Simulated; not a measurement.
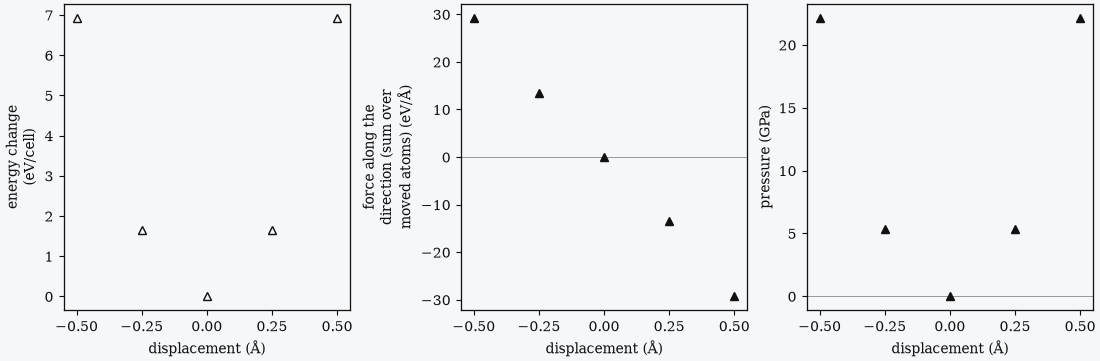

The plot gives the computed energy change, force along the direction (sum over moved atoms) and pressure against displacement for WS₂, space group P6_3/mmc (No. 194).

Starting cell:
```xyz
6
Lattice="3.1542 0.0000 0.0000 -1.5771 2.7316 0.0000 0.0000 0.0000 12.1399" Properties=species:S:1:pos:R:3 pbc="T T T"
W     0.0000    1.8211    3.0350
W     1.5771    0.9105    9.1049
S     0.0000    1.8211    7.5302
S     1.5771    0.9105    1.4603
S     0.0000    1.8211   10.6796
S     1.5771    0.9105    4.6097
```

Method: all atoms of one element of a crystal moved along a line, all else fixed, by plane-wave density functional theory with PAW datasets, free energies less that of the undisturbed cell, pressure positive in compression; scalar-relativistic. Level: PBE with D3(BJ), no spin polarisation.

wave cutoff 420 eV; k mesh 12×12×4; occupations Gaussian; smearing width 0.05 eV; k shift (0, 0, 0) (mesh steps); start relaxed; moved element S; direction (−0.6551, −0.3782, 0.6541) (Cartesian unit vector).

The points at displacement −0.375, −0.125, 0.25 and 0.5 follow from computed ones by symmetry.

The points at displacement −0.3750 Å, −0.1250 Å, 0.1250 Å, 0.3750 Å and 0.4375 Å are left out of the plot. What values does the calculation give there?

| displacement (Å) | energy change (eV/cell) | force along the direction (sum over moved atoms) (eV/Å) | pressure (GPa) |
| --- | --- | --- | --- |
| −0.3750 | 3.81 | 21.0 | 12.3 |
| −0.1250 | 0.41 | 6.6 | 1.3 |
| 0.1250 | 0.41 | −6.6 | 1.3 |
| 0.3750 | 3.81 | −21.0 | 12.3 |
| 0.4375 | 5.24 | −25.0 | 16.8 |

Note: gap closes along the scan on a mesh chosen for the insulator.

Run times: 6 of the runs behind this (PBE+D3(BJ) single point; inputs of 6 atoms) took 11 to 66 s of wall time each (median 48 s), on one thread of Intel Xeon Platinum 8259CL (Skylake/Cascade Lake). Launch command: `dft run input.yaml --threads 1 --pin off --max-ram 2560MiB --backend cpu --events-out ev --progress --plain --runs-dir out`. The hosts were shared, so the times are rough. The program was a development build.
